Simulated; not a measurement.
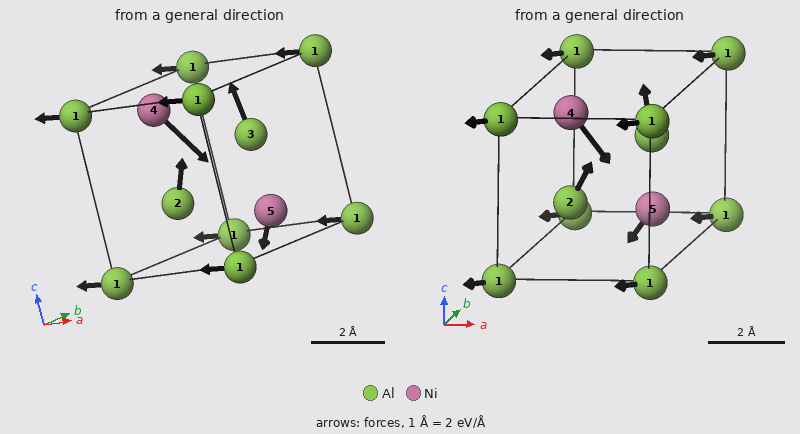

View from two general directions, drawn as a spheres-only model. One cell (the run's own, in a reduced setting) is framed, with atoms on its boundary repeated. The arrows are the computed forces on the atoms.

System: Al$_{3}$Ni$_{2}$. Calculation details: DFT PBEsol, scalar-relativistic, plane waves, PAW; wavefunction cutoff 420 eV, k-points about 0.15 Å⁻¹ apart, Gaussian smearing of 0.15 eV, no spin polarisation (a spin-restricted run, not always the ground state).

> Is the structure at a minimum of the energy?

No. The atoms still feel forces of up to about 3.4 eV/Å, far above a usual threshold of 0.01 to 0.03 eV/Å.

> Where is the maximum force, and how large is it?

Ni4, about 3.4 eV/Å.

> How do the mean forces compare between the elements?

Mean magnitudes: about Al 1.9 eV/Å, Ni 2.6 eV/Å.

Its origin is a structure listed in the Materials Project. The cell was then strained or its atoms displaced on purpose. The program was used for an electronic-structure calculation on it.

Cost: the PBEsol single point behind this (5 atoms in its input) took 86 s (wall time) on 2 threads of Intel Xeon Platinum 8375C (Ice Lake), with a peak memory of 1.2 GiB. The host was shared, so the time is rough. The program was a development build.
